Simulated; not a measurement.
Given this structure:

```cif
data_structure
_symmetry_space_group_name_H-M 'P 1'
_symmetry_Int_Tables_number 1
_cell_length_a 9.7600
_cell_length_b 5.6110
_cell_length_c 5.1995
_cell_angle_alpha 90.000
_cell_angle_beta 90.000
_cell_angle_gamma 90.000
_cell_volume 284.74
loop_
_atom_site_label
_atom_site_type_symbol
_atom_site_fract_x
_atom_site_fract_y
_atom_site_fract_z
_atom_site_occupancy
Al1 Al 0.67172 0.66318 0.49163 1
Al2 Al 0.82828 0.16318 0.49163 1
Al3 Al 0.82828 0.83682 0.99163 1
Al4 Al 0.67172 0.33682 0.99163 1
In1 In 0.00000 0.67808 0.48638 1
In2 In 0.00000 0.32192 0.98638 1
N1 N 0.68528 0.64830 0.85580 1
N2 N 0.81472 0.14830 0.85580 1
N3 N 0.81472 0.85170 0.35580 1
N4 N 0.68528 0.35170 0.35580 1
N5 N 0.00000 0.70191 0.90676 1
N6 N 0.00000 0.29809 0.40676 1
Al5 Al 0.17172 0.16318 0.49163 1
Al6 Al 0.32828 0.66318 0.49163 1
Al7 Al 0.32828 0.33682 0.99163 1
Al8 Al 0.17172 0.83682 0.99163 1
In3 In 0.50000 0.17808 0.48638 1
In4 In 0.50000 0.82192 0.98638 1
N7 N 0.18528 0.14830 0.85580 1
N8 N 0.31472 0.64830 0.85580 1
N9 N 0.31472 0.35170 0.35580 1
N10 N 0.18528 0.85170 0.35580 1
N11 N 0.50000 0.20191 0.90676 1
N12 N 0.50000 0.79809 0.40676 1
```

Summarise the structure in words.

Composition: Al2InN3. The atoms follow space group Cmc2_1 (No. 36); the Bravais lattice is base-centred orthorhombic. In the cell are 8 Al, 4 In, 12 N, which makes 4 formula units. The coordination shell of Al holds four N in a tetrahedral arrangement at 1.89 to 1.90 Å. Each In atom has four N in a tetrahedral arrangement at 2.16 to 2.19 Å around it. N takes two kinds of site: 8b with three Al and one In in a distorted tetrahedral arrangement (1.89 to 1.90 Å to Al, 2.16 Å to In); 4a with two Al and two In in a distorted tetrahedral arrangement (1.89 Å to Al, 2.17 to 2.19 Å to In). The bonds build a three-dimensional framework.

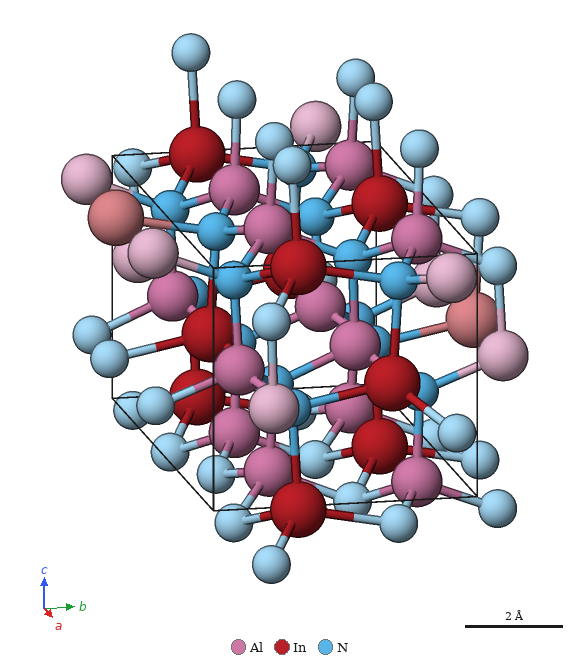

Ball-and-stick representation of a periodic structure, projected slightly off an axis. The conventional unit cell is drawn as a box. The bonded neighbours beyond the faces are included, in fainter colours. Colours: aluminium pink, indium red, nitrogen blue.

The cell started as a structure listed in the Materials Project. Earlier steps of the study may have refined or changed the cell and positions. The program was used for an electronic-structure calculation on it.

At this level of theory the cell isn't at rest (compressed, at 4 GPa), so its distances can differ from those at equilibrium, the more so the softer the solid.

The PBE single point behind this (12 atoms in its input) needed 9.7 s on one thread of Arm Neoverse V2, with a peak memory of 0.39 GiB. Launch command: `dft run input.yaml --threads 1 --pin off --max-ram 2560MiB --backend cpu --events-out ev --progress --plain --runs-dir out`. The host was shared, so the time is rough. The program was a development build.
